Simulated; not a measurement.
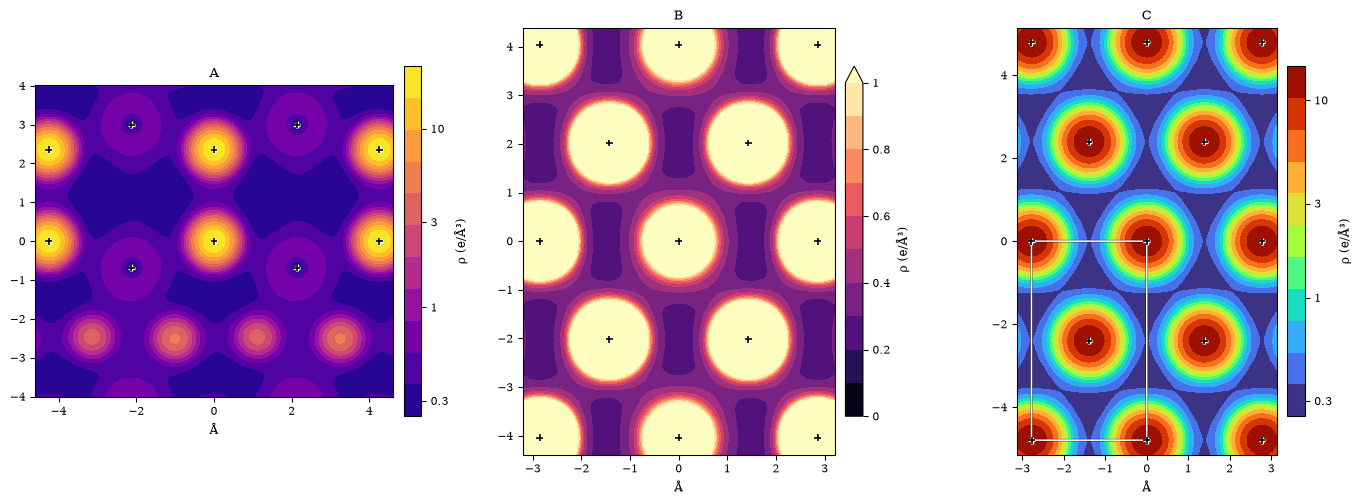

The valence electron density of 3 systems, each on a plane through atoms (crosses mark nuclei in the plane).

The calculation used Kohn-Sham DFT of a periodic cell, PBEsol, built-in PAW.

System 1: Fe3Ge, the (011) plane of the conventional cell. Space group Fm-3m; a cell that goes back to a database of computed crystals (as listed there, or changed since), not necessarily the ambient phase; computed pressure about −9 GPa in this cell; spin-polarised.

System 2: Au, the (011) plane of the conventional cell. Space group I4/mmm; a cell that goes back to a database of computed crystals (as listed there, or changed since), not necessarily the ambient phase; computed pressure about 30 GPa in this cell.

```
CELL_PARAMETERS angstrom
2.75521 -0.01703 0.35097
-0.02973 2.75221 0.36341
-0.49255 -0.51260 3.84602
ATOMIC_POSITIONS crystal
Au 0.00001 0.00000 0.00005
Au 0.49999 0.50000 0.49995
```

System 3: Cr2B, the (110) plane of the conventional cell. Space group P1; changed on purpose from its base cell (atoms moved at random by about 0.05 A); not relaxed (largest force 1.1 eV/Å); computed pressure about −16 GPa in this cell; the program warned that a starting moment wasn't kept; spin-polarised, but the moments vanished.

```
Cr B
1.0
    -2.59250    2.59250    2.15800
     2.59250   -2.59250    2.15800
     2.59250    2.59250   -2.15800
Cr B
4 2
Direct
  0.83909 0.65813 0.49912
  0.34607 0.84916 0.18411
  0.17530 0.35192 0.50662
  0.66828 0.15976 0.84586
  0.75580 0.76123 0.00457
  0.25943 0.26076 0.00442
```

Question: Match each panel to its system.

Answer: Panel A is system 3, Cr2B: the plane holds Cr and B. Cr–Cr (2.36 Å): ρ at the midpoint is about 0.5 e/Å³. Panel B is system 1, Fe3Ge: the plane holds Ge and Fe. Fe–Ge (2.47 Å): ρ is about 0.37 e/Å³ halfway. Panel C is system 2, Au: the plane holds Au. Au–Au (2.77 Å): the density is about 0.36 e/Å³ at the midpoint.

Wall times: PBEsol single point (2 runs, 4 to 6 atoms), 8.4 s to 3.9 min each on one thread of Intel Xeon at 2.3 GHz; PBEsol cell relaxation (2 atoms), 2.8 min on 2 threads of Arm Neoverse V1. Launch command of the longest: `dft run input.yaml --threads 1 --pin off --max-ram 3584MiB --backend cpu --events-out ev --progress --plain --runs-dir out`. The times give a sense of scale, and aren't a controlled comparison. The hosts were shared, and the program was a development build.
